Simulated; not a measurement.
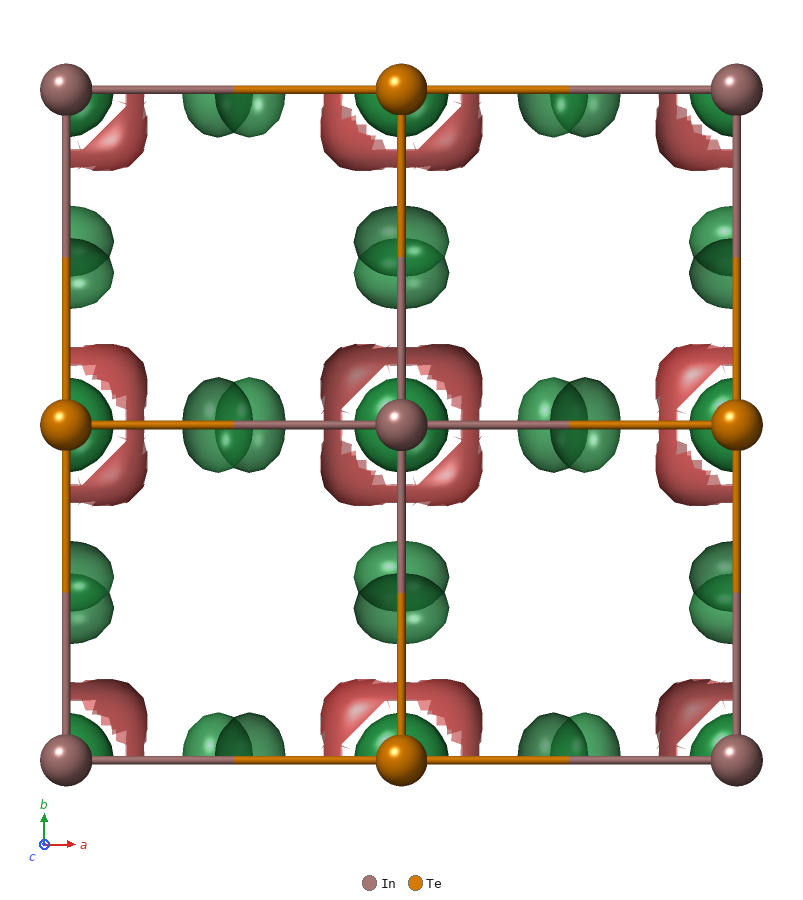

InTe. Density of the crystal less the sum of free-atom densities: green surfaces at +0.03 and red ones at −0.03 e/Å³, in the conventional cell seen along the c axis (the regions close to the nuclei are left out). Cores are masked to 0.9 Å (In) and 0.9 Å (Te).

Space group Fm-3m; the calculation finds a residual pressure of about 3 GPa at this fixed cell.

These are results of DFT PBE, scalar-relativistic, plane waves, PAW, not measurements.

The plotted fields are those of the smooth pseudo-waves, so they aren't physical inside the PAW spheres.

```cif
data_structure
_symmetry_space_group_name_H-M 'P 1'
_symmetry_Int_Tables_number 1
_cell_length_a 6.1600
_cell_length_b 6.1600
_cell_length_c 6.1600
_cell_angle_alpha 90.000
_cell_angle_beta 90.000
_cell_angle_gamma 90.000
_cell_volume 233.74
loop_
_atom_site_label
_atom_site_type_symbol
_atom_site_fract_x
_atom_site_fract_y
_atom_site_fract_z
_atom_site_occupancy
In1 In 0.00000 0.00000 0.00000 1
In2 In 0.50000 0.50000 0.00000 1
In3 In 0.50000 0.00000 0.50000 1
In4 In 0.00000 0.50000 0.50000 1
Te1 Te 0.50000 0.00000 0.00000 1
Te2 Te 0.00000 0.50000 0.00000 1
Te3 Te 0.00000 0.00000 0.50000 1
Te4 Te 0.50000 0.50000 0.50000 1
```

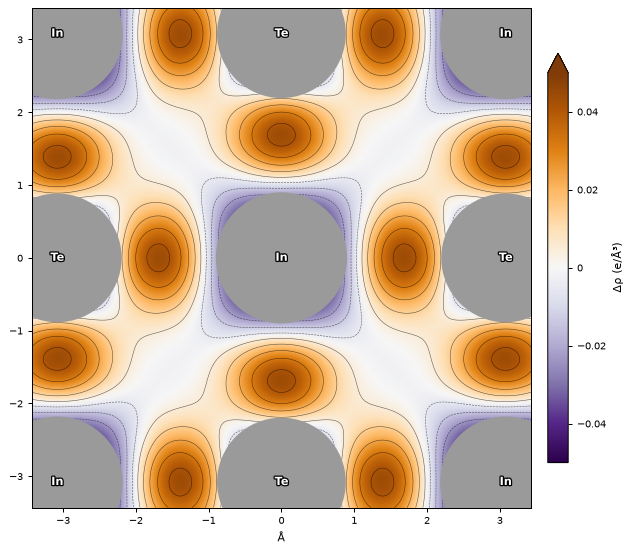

Also shown: a map on the (100) plane of the conventional cell, with grey discs over the atomic cores.

### Where does charge go when the atoms form this crystal?

In–Te (3.08 Å): Δρ is +0.04 e/Å³ at the midpoint. Over the whole cell, outside the masked cores, the largest gain, 0.04 e/Å³, lies 1.3 Å from a tellurium nucleus and 1.8 Å from an indium one, and the largest loss lies at the edge of the masked core of In. The rearranged charge, half the integral of |Δρ|, is about 0.15 e an atom. Bader charges: In +0.59 and Te −0.59 e.

Timing: the run behind this (2 atoms in its input) took 17 s of wall time on one thread of Arm Neoverse N1, with a peak memory of 0.35 GiB. The command was `dft run input.yaml --threads 1 --pin off --max-ram 3072MiB --backend cpu --events-out ev --progress --plain --runs-dir out`. The host was shared with other jobs. The program was a development build.
